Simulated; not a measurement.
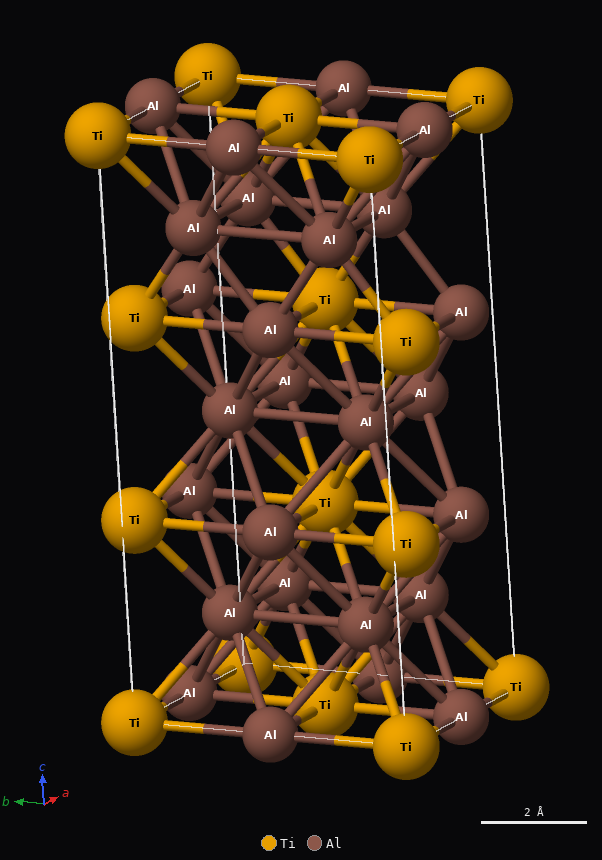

The figure gives a ball-and-stick picture of the atoms, viewed from a general direction. The frame is the conventional unit cell; atoms at its boundary are shown with their periodic copies.

TiAl$_{3}$, space group Cm (No. 8), a = 5.58 Å, b = 5.58 Å, c = 11.99 Å, α = 90.00°, β = 98.93°, γ = 90.00°.

Method used: DFT PBEsol, scalar-relativistic, plane waves, PAW. It ran with E_cut = 420 eV, k-points about 0.13 Å⁻¹ apart, Gaussian smearing of 0.15 eV, no spin polarisation.

What is the band gap, if any?

Answer. No gap: in this calculation bands cross the Fermi level.

State the hydrostatic pressure.

Answer. The computed pressure is 3.5 GPa (compressed: it would expand). The stress isn't hydrostatic: its largest component is 10.2 GPa in size.

Provenance: a structure listed in the Materials Project. The cell was then strained or its atoms displaced on purpose. A calculation with the program used it as input.

At this level of theory the run's own cell isn't at rest (force components up to 3.3 eV/Å), so its distances can differ from those at equilibrium, the more so the softer the solid.

Time and hardware: a run of the PBEsol single point behind this (12 atoms in its input) took 69 s on 2 threads of Arm Neoverse V2, with a peak memory of 1.1 GiB. The command was `dft run input.yaml --threads 2 --pin off --max-ram 5120MiB --backend cpu --events-out ev --progress --plain --runs-dir out`. The host was shared, and the program was a development build.
